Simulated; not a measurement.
**Run report: TaW6Si16, nudged elastic band (part 3 of 3)**

Continued. System: TaW6Si16 (defect cell, 23 atoms in the cell). Method: DFT PBE, scalar-relativistic, plane waves, PAW, no spin polarisation; cutoff 420 eV, 4×4×3 k-mesh, Gaussian smearing of 0.1 eV. The structure derives from an entry of the Crystallography Open Database. It belongs to a series of runs on one base structure; here: climbing-image band for the jump of Ta by 3.23 A.

Geometry of the input (Å; fractional positions):
```
0.0000  -6.4580  0.0000
-6.4580  0.0000  0.0000
0.0000  0.0000  -7.8668
Si 0.5021  0.4942  0.6627
Si 0.5021  0.0058  0.6627
Si -0.0021  0.4942  0.6627
Si 0.2500  0.2500  0.1681
Si -0.0021  0.0058  0.6627
Si 0.2500  0.7500  0.1679
Si 0.7500  0.2500  0.1635
Si 0.7500  0.7500  0.1660
Si 0.7500  0.7500  0.8340
Si 0.7500  0.2500  0.8365
Si 0.2500  0.7500  0.8321
Si 0.5021  0.4942  0.3373
Si 0.2500  0.2500  0.8319
Si 0.5021  0.0058  0.3373
Si -0.0021  0.4942  0.3373
Si 0.9979  1.0058  0.3373
Ta 0.7500  0.7500  0.5000
W  0.2500  0.7500  0.5000
W  0.5006  0.4979  0.0000
W  0.2500  0.2500  0.5000
W  0.5006  0.0021  0.0000
W  -0.0006  0.4979  0.0000
W  -0.0006  1.0021  1.0000
```

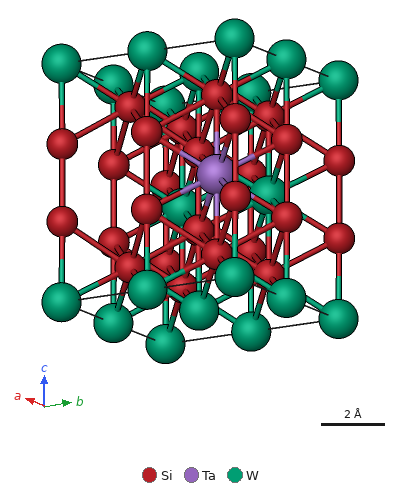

**Figure 1.** The starting structure (ball-and-stick view of the cell of the calculation, seen at an oblique angle).

**The last band as extended XYZ (Å, eV, eV/Å)**
```
23
Lattice="0.0000 -6.4580 0.0000 -6.4580 0.0000 0.0000 0.0000 0.0000 -7.8668" Properties=species:S:1:pos:R:3:forces:R:3 image=0 energy=-82418.67274
Si   -3.1914   -3.2423   -5.2134    0.0009   0.0018   0.0027
Si   -0.0376   -3.2423   -5.2134   -0.0010   0.0018   0.0027
Si   -3.1914    0.0133   -5.2134    0.0009  -0.0018   0.0027
Si   -1.6145   -1.6145   -1.3222    0.0000   0.0000  -0.0007
Si   -0.0376    0.0133   -5.2134   -0.0010  -0.0018   0.0027
Si   -4.8435   -1.6145   -1.3210    0.0000   0.0000  -0.0030
Si   -1.6145   -4.8435   -1.2862    0.0000   0.0000   0.0063
Si   -4.8435   -4.8435   -1.3055    0.0000   0.0000   0.0061
Si   -4.8435   -4.8435   -6.5613    0.0000   0.0000  -0.0061
Si   -1.6145   -4.8435   -6.5806    0.0000   0.0000  -0.0063
Si   -4.8435   -1.6145   -6.5459    0.0000   0.0000   0.0030
Si   -3.1914   -3.2423   -2.6534    0.0009   0.0018  -0.0027
Si   -1.6145   -1.6145   -6.5446    0.0000   0.0000   0.0007
Si   -0.0376   -3.2423   -2.6534   -0.0010   0.0018  -0.0027
Si   -3.1914    0.0133   -2.6534    0.0009  -0.0018  -0.0027
Si   -6.4956   -6.4447   -2.6534   -0.0010  -0.0018  -0.0027
Ta   -4.8435   -4.8435   -3.9334    0.0000   0.0000   0.0000
W    -4.8435   -1.6145   -3.9334    0.0000   0.0000   0.0000
W    -3.2156   -3.2328    0.0000   -0.0011  -0.0046   0.0000
W    -1.6145   -1.6145   -3.9334    0.0000   0.0000   0.0000
W    -0.0134   -3.2328    0.0000    0.0011  -0.0046   0.0000
W    -3.2156    0.0039    0.0000   -0.0011   0.0046   0.0000
W    -6.4714    0.0039   -7.8668    0.0011   0.0046   0.0000
23
Lattice="0.0000 -6.4580 0.0000 -6.4580 0.0000 0.0000 0.0000 0.0000 -7.8668" Properties=species:S:1:pos:R:3:forces:R:3 image=1 energy=-82417.42889
Si   -3.2022   -3.0703   -5.3135    0.1522  -0.5939   0.4781
Si   -0.0181   -3.3305   -5.1809    0.1104   0.1392  -0.0227
Si   -3.2022   -0.1587   -5.3135    0.1522   0.5939   0.4781
Si   -1.5283   -1.6145   -1.3049   -0.0557   0.0000  -0.0908
Si   -0.0181    0.1016   -5.1809    0.1104  -0.1392  -0.0227
Si   -4.9368   -1.6145   -1.3071    0.3811   0.0000  -0.0633
Si   -1.6845   -4.8435   -1.3393    0.3722   0.0000   0.1835
Si   -4.7775   -4.8435   -1.3153    0.0182   0.0000   0.1411
Si   -4.7775   -4.8435   -6.5515    0.0182   0.0000  -0.1411
Si   -1.6845   -4.8435   -6.5275    0.3722   0.0000  -0.1835
Si   -4.9368   -1.6145   -6.5597    0.3811   0.0000   0.0633
Si   -3.2022   -3.0703   -2.5534    0.1522  -0.5939  -0.4781
Si   -1.5283   -1.6145   -6.5619   -0.0557   0.0000   0.0908
Si   -0.0181   -3.3305   -2.6859    0.1104   0.1392   0.0227
Si   -3.2022   -0.1587   -2.5534    0.1522   0.5939  -0.4781
Si   -6.4761   -6.3564   -2.6859    0.1104  -0.1392   0.0227
Ta   -4.4476   -4.8435   -3.9334   -3.4777   0.0000   0.0000
W    -4.8478   -1.6145   -3.9334    0.2150   0.0000   0.0000
W    -3.2020   -3.1982    0.0000    0.2269  -0.1203   0.0000
W    -1.5503   -1.6145   -3.9334    0.1274   0.0000   0.0000
W     0.0082   -3.2820    0.0000    0.0996   0.1487   0.0000
W    -3.2020   -0.0308    0.0000    0.2269   0.1203   0.0000
W    -6.4498    0.0530   -7.8668    0.0996  -0.1487   0.0000
23
Lattice="0.0000 -6.4580 0.0000 -6.4580 0.0000 0.0000 0.0000 0.0000 -7.8668" Properties=species:S:1:pos:R:3:forces:R:3 image=2 energy=-82414.38943
Si   -3.2031   -2.9722   -5.3918    0.3806  -0.2821   0.2041
Si   -0.0139   -3.3527   -5.1784    0.0729   0.1392  -0.0451
Si   -3.2031   -0.2568   -5.3918    0.3806   0.2821   0.2041
Si   -1.4948   -1.6145   -1.2896    0.0246   0.0000  -0.0032
Si   -0.0139    0.1237   -5.1784    0.0729  -0.1392  -0.0451
Si   -4.9742   -1.6145   -1.2969    0.2499   0.0000  -0.0668
Si   -1.7195   -4.8435   -1.3686    0.2094   0.0000   0.0236
Si   -4.7563   -4.8435   -1.3379    0.0144   0.0000   0.2498
Si   -4.7563   -4.8435   -6.5289    0.0144   0.0000  -0.2498
Si   -1.7195   -4.8435   -6.4982    0.2094   0.0000  -0.0236
Si   -4.9742   -1.6145   -6.5699    0.2499   0.0000   0.0668
Si   -3.2031   -2.9722   -2.4750    0.3806  -0.2821  -0.2041
Si   -1.4948   -1.6145   -6.5772    0.0246   0.0000   0.0032
Si   -0.0139   -3.3527   -2.6884    0.0729   0.1392   0.0451
Si   -3.2031   -0.2568   -2.4750    0.3806   0.2821  -0.2041
Si   -6.4719   -6.3343   -2.6884    0.0729  -0.1392   0.0451
Ta   -3.8621   -4.8435   -3.9334   -4.5927   0.0000   0.0000
W    -4.8544   -1.6145   -3.9334    0.2777   0.0000   0.0000
W    -3.2177   -3.1780    0.0000    0.2482  -0.0958   0.0000
W    -1.5490   -1.6145   -3.9334    0.4779   0.0000   0.0000
W     0.0135   -3.3074    0.0000    0.2650   0.0983   0.0000
W    -3.2177   -0.0510    0.0000    0.2482   0.0958   0.0000
W    -6.4445    0.0784   -7.8668    0.2650  -0.0983   0.0000
23
Lattice="0.0000 -6.4580 0.0000 -6.4580 0.0000 0.0000 0.0000 0.0000 -7.8668" Properties=species:S:1:pos:R:3:forces:R:3 image=3 energy=-82412.68612
Si   -3.2290   -2.9331   -5.4185    0.0000   0.0052   0.0111
Si    0.0000   -3.3705   -5.1732    0.0000   0.0026   0.0032
Si   -3.2290   -0.2959   -5.4185    0.0000  -0.0052   0.0111
Si   -1.4744   -1.6145   -1.2887    0.0016   0.0000  -0.0003
Si    0.0000    0.1415   -5.1732    0.0000  -0.0026   0.0032
Si   -4.9836   -1.6145   -1.2887   -0.0016   0.0000  -0.0003
Si   -1.7230   -4.8435   -1.3715    0.0005   0.0000   0.0025
Si   -4.7350   -4.8435   -1.3715   -0.0005   0.0000   0.0025
Si   -4.7350   -4.8435   -6.4953   -0.0005   0.0000  -0.0025
Si   -1.7230   -4.8435   -6.4953    0.0005   0.0000  -0.0025
Si   -4.9836   -1.6145   -6.5781   -0.0016   0.0000   0.0003
Si   -3.2290   -2.9331   -2.4483    0.0000   0.0052  -0.0111
Si   -1.4744   -1.6145   -6.5781    0.0016   0.0000   0.0003
Si    0.0000   -3.3705   -2.6936    0.0000   0.0026  -0.0032
Si   -3.2290   -0.2959   -2.4483    0.0000  -0.0052  -0.0111
Si   -6.4580   -6.3165   -2.6936    0.0000  -0.0026  -0.0032
Ta   -3.2290   -4.8435   -3.9334    0.0000   0.0000   0.0000
W    -4.8675   -1.6145   -3.9334    0.0040   0.0000   0.0000
W    -3.2290   -3.1654    0.0000    0.0000  -0.0013   0.0000
W    -1.5905   -1.6145   -3.9334   -0.0040   0.0000   0.0000
W     0.0000   -3.3224    0.0000    0.0000  -0.0172   0.0000
W    -3.2290   -0.0636    0.0000    0.0000   0.0013   0.0000
W    -6.4580    0.0934   -7.8668    0.0000   0.0172   0.0000
23
Lattice="0.0000 -6.4580 0.0000 -6.4580 0.0000 0.0000 0.0000 0.0000 -7.8668" Properties=species:S:1:pos:R:3:forces:R:3 image=4 energy=-82414.38943
Si   -3.2549   -2.9722   -5.3918   -0.3806  -0.2821   0.2041
Si    0.0139   -3.3527   -5.1784   -0.0729   0.1392  -0.0451
Si   -3.2549   -0.2568   -5.3918   -0.3806   0.2821   0.2041
Si   -1.4838   -1.6145   -1.2969   -0.2499   0.0000  -0.0668
Si    0.0139    0.1237   -5.1784   -0.0729  -0.1392  -0.0451
Si   -4.9632   -1.6145   -1.2896   -0.0246   0.0000  -0.0032
Si   -1.7017   -4.8435   -1.3379   -0.0144   0.0000   0.2498
Si   -4.7385   -4.8435   -1.3686   -0.2094   0.0000   0.0236
Si   -4.7385   -4.8435   -6.4982   -0.2094   0.0000  -0.0236
Si   -1.7017   -4.8435   -6.5289   -0.0144   0.0000  -0.2498
Si   -4.9632   -1.6145   -6.5772   -0.0246   0.0000   0.0032
Si   -3.2549   -2.9722   -2.4750   -0.3806  -0.2821  -0.2041
Si   -1.4838   -1.6145   -6.5699   -0.2499   0.0000   0.0668
Si    0.0139   -3.3527   -2.6884   -0.0729   0.1392   0.0451
Si   -3.2549   -0.2568   -2.4750   -0.3806   0.2821  -0.2041
Si   -6.4441   -6.3343   -2.6884   -0.0729  -0.1392   0.0451
Ta   -2.5959   -4.8435   -3.9334    4.5927   0.0000   0.0000
W    -4.9090   -1.6145   -3.9334   -0.4779   0.0000   0.0000
W    -3.2403   -3.1780    0.0000   -0.2482  -0.0958   0.0000
W    -1.6036   -1.6145   -3.9334   -0.2777   0.0000   0.0000
W    -0.0135   -3.3074    0.0000   -0.2650   0.0983   0.0000
W    -3.2403   -0.0510    0.0000   -0.2482   0.0958   0.0000
W    -6.4715    0.0784   -7.8668   -0.2650  -0.0983   0.0000
23
Lattice="0.0000 -6.4580 0.0000 -6.4580 0.0000 0.0000 0.0000 0.0000 -7.8668" Properties=species:S:1:pos:R:3:forces:R:3 image=5 energy=-82417.42889
Si   -3.2558   -3.0703   -5.3135   -0.1522  -0.5939   0.4781
Si    0.0181   -3.3305   -5.1809   -0.1104   0.1392  -0.0227
Si   -3.2558   -0.1587   -5.3135   -0.1522   0.5939   0.4781
Si   -1.5212   -1.6145   -1.3071   -0.3811   0.0000  -0.0633
Si    0.0181    0.1016   -5.1809   -0.1104  -0.1392  -0.0227
Si   -4.9296   -1.6145   -1.3049    0.0557   0.0000  -0.0908
Si   -1.6804   -4.8435   -1.3153   -0.0182   0.0000   0.1411
Si   -4.7735   -4.8435   -1.3393   -0.3722   0.0000   0.1835
Si   -4.7735   -4.8435   -6.5275   -0.3722   0.0000  -0.1835
Si   -1.6804   -4.8435   -6.5515   -0.0182   0.0000  -0.1411
Si   -4.9296   -1.6145   -6.5619    0.0557   0.0000   0.0908
Si   -3.2558   -3.0703   -2.5534   -0.1522  -0.5939  -0.4781
Si   -1.5212   -1.6145   -6.5597   -0.3811   0.0000   0.0633
Si    0.0181   -3.3305   -2.6859   -0.1104   0.1392   0.0227
Si   -3.2558   -0.1587   -2.5534   -0.1522   0.5939  -0.4781
Si   -6.4399   -6.3564   -2.6859   -0.1104  -0.1392   0.0227
Ta   -2.0104   -4.8435   -3.9334    3.4777   0.0000   0.0000
W    -4.9077   -1.6145   -3.9334   -0.1274   0.0000   0.0000
W    -3.2559   -3.1982    0.0000   -0.2269  -0.1203   0.0000
W    -1.6102   -1.6145   -3.9334   -0.2150   0.0000   0.0000
W    -0.0082   -3.2820    0.0000   -0.0996   0.1487   0.0000
W    -3.2559   -0.0308    0.0000   -0.2269   0.1203   0.0000
W    -6.4661    0.0530   -7.8668   -0.0996  -0.1487   0.0000
23
Lattice="0.0000 -6.4580 0.0000 -6.4580 0.0000 0.0000 0.0000 0.0000 -7.8668" Properties=species:S:1:pos:R:3:forces:R:3 image=6 energy=-82418.67274
Si   -3.2666   -3.2423   -5.2134   -0.0009   0.0018   0.0027
Si    0.0376   -3.2423   -5.2134    0.0010   0.0018   0.0027
Si   -3.2666    0.0133   -5.2134   -0.0009  -0.0018   0.0027
Si   -1.6145   -1.6145   -1.3210    0.0000   0.0000  -0.0030
Si    0.0376    0.0133   -5.2134    0.0010  -0.0018   0.0027
Si   -4.8435   -1.6145   -1.3222    0.0000   0.0000  -0.0007
Si   -1.6145   -4.8435   -1.3055    0.0000   0.0000   0.0061
Si   -4.8435   -4.8435   -1.2862    0.0000   0.0000   0.0063
Si   -4.8435   -4.8435   -6.5806    0.0000   0.0000  -0.0063
Si   -1.6145   -4.8435   -6.5613    0.0000   0.0000  -0.0061
Si   -4.8435   -1.6145   -6.5446    0.0000   0.0000   0.0007
Si   -3.2666   -3.2423   -2.6534   -0.0009   0.0018  -0.0027
Si   -1.6145   -1.6145   -6.5459    0.0000   0.0000   0.0030
Si    0.0376   -3.2423   -2.6534    0.0010   0.0018  -0.0027
Si   -3.2666    0.0133   -2.6534   -0.0009  -0.0018  -0.0027
Si   -6.4204   -6.4447   -2.6534    0.0010  -0.0018  -0.0027
Ta   -1.6145   -4.8435   -3.9334    0.0000   0.0000   0.0000
W    -4.8435   -1.6145   -3.9334    0.0000   0.0000   0.0000
W    -3.2424   -3.2328    0.0000    0.0011  -0.0046   0.0000
W    -1.6145   -1.6145   -3.9334    0.0000   0.0000   0.0000
W     0.0134   -3.2328    0.0000   -0.0011  -0.0046   0.0000
W    -3.2424    0.0039    0.0000    0.0011   0.0046   0.0000
W    -6.4446    0.0039   -7.8668   -0.0011   0.0046   0.0000
```

**Key numbers**

| quantity | value |
| --- | --- |
| outcome | converged |
| barrier, forward | 5.987 eV |
| barrier, backward | 5.987 eV |
| electrons treated | 161 |
| hardware | 4 threads of Intel Xeon @ 2.70GHz, 189 GiB of memory available, shared host |
| wall time | 13 min (CPU time 35 min) |
| peak memory | 3.7 GiB |

**Remarks**

Spin–orbit coupling is left out, which matters for Ta and W. The order of the saddle point was not checked.
